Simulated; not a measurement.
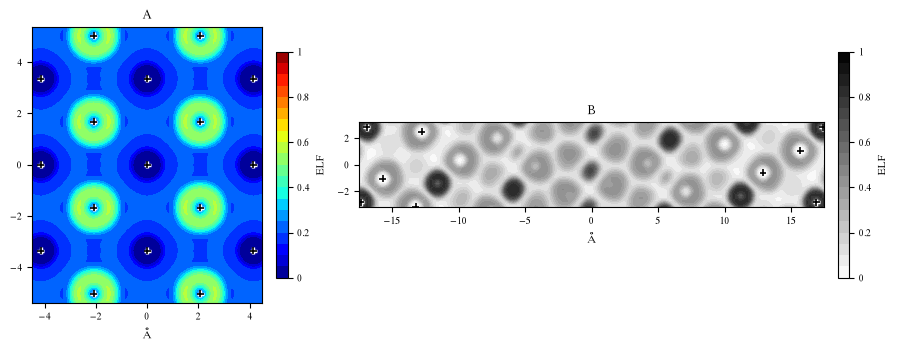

The ELF of 2 systems, each on a plane through atoms (crosses mark nuclei in the plane).

Level of theory: DFT, PAW plane waves, PBE, spin-orbit.

System 1: Tl2O, the (111) plane of the conventional cell. Space group R-3m; computed pressure about 20 GPa in this cell.

```cif
data_structure
_symmetry_space_group_name_H-M 'P 1'
_symmetry_Int_Tables_number 1
_cell_length_a 3.2698
_cell_length_b 3.2698
_cell_length_c 34.0884
_cell_angle_alpha 90.000
_cell_angle_beta 90.000
_cell_angle_gamma 120.000
_cell_volume 315.64
loop_
_atom_site_label
_atom_site_type_symbol
_atom_site_fract_x
_atom_site_fract_y
_atom_site_fract_z
_atom_site_occupancy
Tl1 Tl 0.00000 0.00000 0.29483 1
Tl2 Tl 0.66667 0.33333 0.62816 1
Tl3 Tl 0.33333 0.66667 0.96149 1
Tl4 Tl 0.66667 0.33333 0.03851 1
Tl5 Tl 0.33333 0.66667 0.37184 1
Tl6 Tl 0.00000 0.00000 0.70517 1
Tl7 Tl 0.00000 0.00000 0.12767 1
Tl8 Tl 0.66667 0.33333 0.46100 1
Tl9 Tl 0.33333 0.66667 0.79433 1
Tl10 Tl 0.66667 0.33333 0.20567 1
Tl11 Tl 0.33333 0.66667 0.53900 1
Tl12 Tl 0.00000 0.00000 0.87233 1
O1 O 0.33333 0.66667 0.08300 1
O2 O 0.00000 0.00000 0.41634 1
O3 O 0.66667 0.33333 0.74967 1
O4 O 0.33333 0.66667 0.25033 1
O5 O 0.00000 0.00000 0.58366 1
O6 O 0.66667 0.33333 0.91700 1
```

System 2: ZnPd, the (010) plane of the calculation cell. Space group P4/mmm.

Match each panel to its system.

Answer. Panel A is system 2, ZnPd: the plane holds Zn and Pd. Zn–Pd (2.67 Å): the ELF is about 0.20 at the midpoint: no shared electron pair shows on this line. Panel B is system 1, Tl2O: the plane holds Tl and O. Tl–O (2.42 Å): the ELF is about 0.15 at the midpoint (no shared electron pair shows on this line).

Timing: of two timed runs behind this (inputs of 4 to 6 atoms), the shorter took 56 s of wall time and the longer 3.8 min, on 2 threads of Intel Xeon 6975P-C (Granite Rapids) or Intel Xeon Platinum 8488C (Sapphire Rapids). Launch command: `dft run input.yaml --threads 2 --pin off --max-ram 3584MiB --backend cpu --events-out ev --progress --plain --runs-dir out`. The hosts were shared, so the times are rough. The program was a development build.
